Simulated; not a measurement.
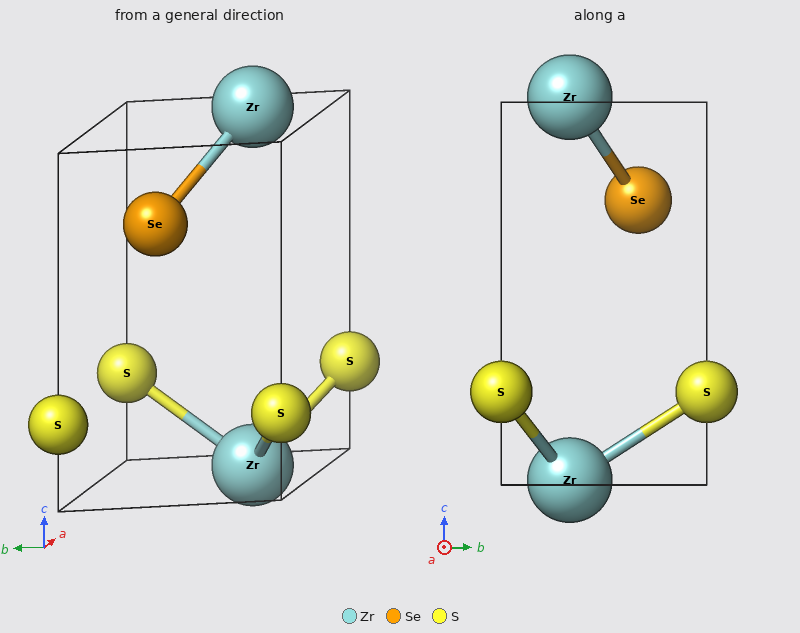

The figure gives a ball-and-stick picture of the atoms, viewed from a general direction and along the a axis. One conventional unit cell is framed, with atoms on its boundary repeated.

The box has a = 3.73 Å, b = 3.73 Å, c = 6.03 Å, α = 90.00°, β = 90.00°, γ = 120.00°.

**Formula?**

ZrSeS. The cell holds 1 Zr, 1 Se, 1 S, counting shared atoms by their share.

**Which of the 230 space groups is it?**

P3m1 (No. 156), with Zr on 1c, Se on 1b and S on 1a.

**What extended units do the bonds make?**

The contacts within bonding distance build ZrSeS layers parallel to (001).

The structure comes from a structure listed in the Materials Project. Earlier steps of the study may have refined or changed the cell and positions. It went into a calculation with the program.

Cost: the PBE single point behind this (3 atoms in its input) needed 1.4 s of wall time on 4 threads of AMD EPYC 9R45 (Zen 5), with a peak memory of 0.54 GiB. The host was shared with other jobs. The program was a development build.
